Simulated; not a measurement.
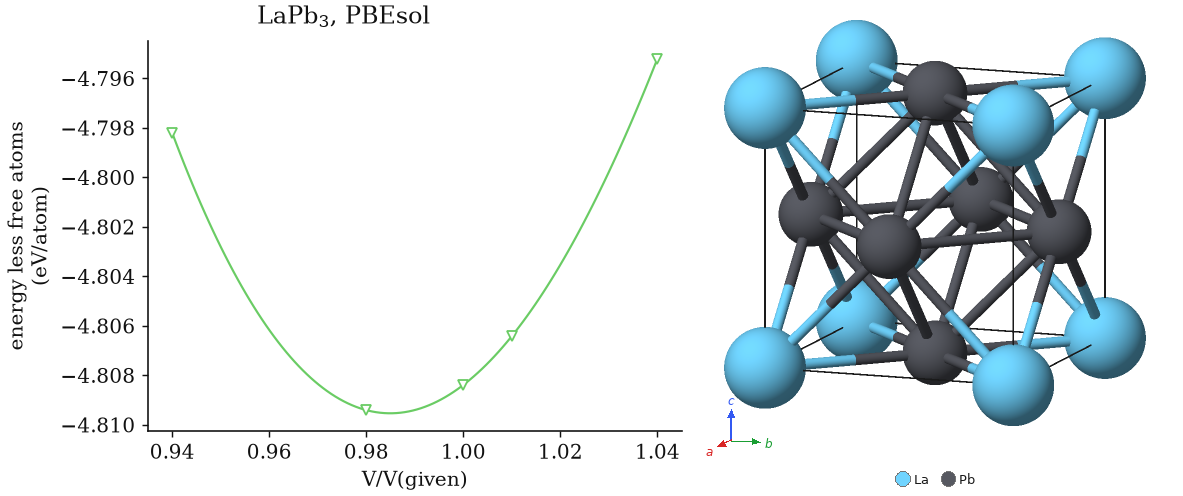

The figure shows the energy less free atoms against V/V(given) for LaPb₃, space group Pm-3m (No. 221). The conventional cell is drawn beside the plot.

Structure:
```cif
data_structure
_symmetry_space_group_name_H-M 'P 1'
_symmetry_Int_Tables_number 1
_cell_length_a 4.9060
_cell_length_b 4.9060
_cell_length_c 4.9060
_cell_angle_alpha 90.000
_cell_angle_beta 90.000
_cell_angle_gamma 90.000
_cell_volume 118.08
loop_
_atom_site_label
_atom_site_type_symbol
_atom_site_fract_x
_atom_site_fract_y
_atom_site_fract_z
_atom_site_occupancy
La1 La 0.00000 0.00000 0.00000 1
Pb1 Pb 0.00000 0.50000 0.50000 1
Pb2 Pb 0.50000 0.00000 0.50000 1
Pb3 Pb 0.50000 0.50000 0.00000 1
```

Calculation: periodic Kohn-Sham DFT of a crystal at fixed atoms, scaled to the stated factor times the given cell, energy less spherical unpolarised free atoms. Level: PBEsol, no spin-orbit coupling.

```tsv
setting	value
method	all-electron LAPW
relativity	scalar
k mesh	7×7×7
occupations	Fermi–Dirac
smearing width	0.05 eV
basis error target	1 (meV/atom)
nucleus	Gaussian
```

V(given) is 29.52 Å³/atom.

This calculation gives: equilibrium volume 29.08 Å³/atom and bulk modulus 55.4 GPa.

Now Pb is replaced by Tl on all its sites, which gives LaTl₃ in the same structure. The second calculation uses k mesh 8×8×8. Predict the effect.

The equilibrium volume falls from 29.08 to 27.55 Å³/atom (−5.3 %) and the bulk modulus falls from 55.4 to 54.0 GPa (−2.5 %).

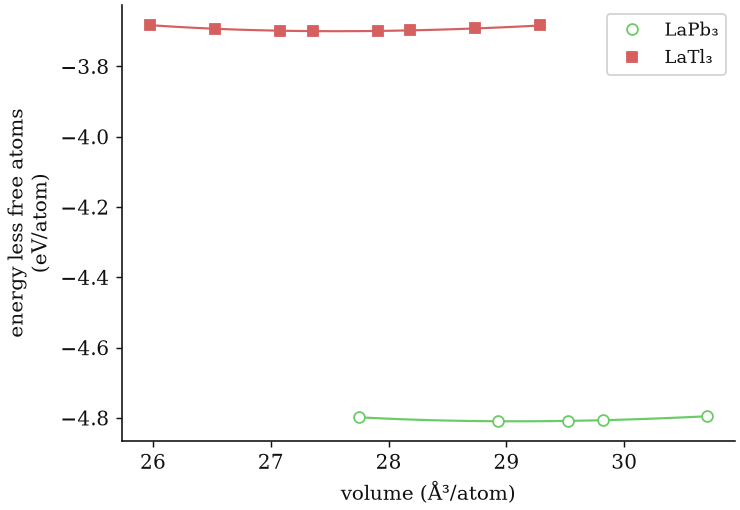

The two results together.

For both, limits of the calculation: no spin-orbit coupling on heavy atoms.

V0 and the bulk modulus come from third-order Birch–Murnaghan fits.

Run times: 13 timed runs behind this (inputs of 4 atoms) took 57 s to 1.7 min of wall time each (median 74 s), on one thread of Arm Neoverse V1 or Arm Neoverse V2. Launch command: `dft run input.yaml --threads 1 --pin off --max-ram 4096MiB --backend cpu --events-out ev --progress --plain --runs-dir out`. The hosts were shared, so the times are rough. The program was a development build.
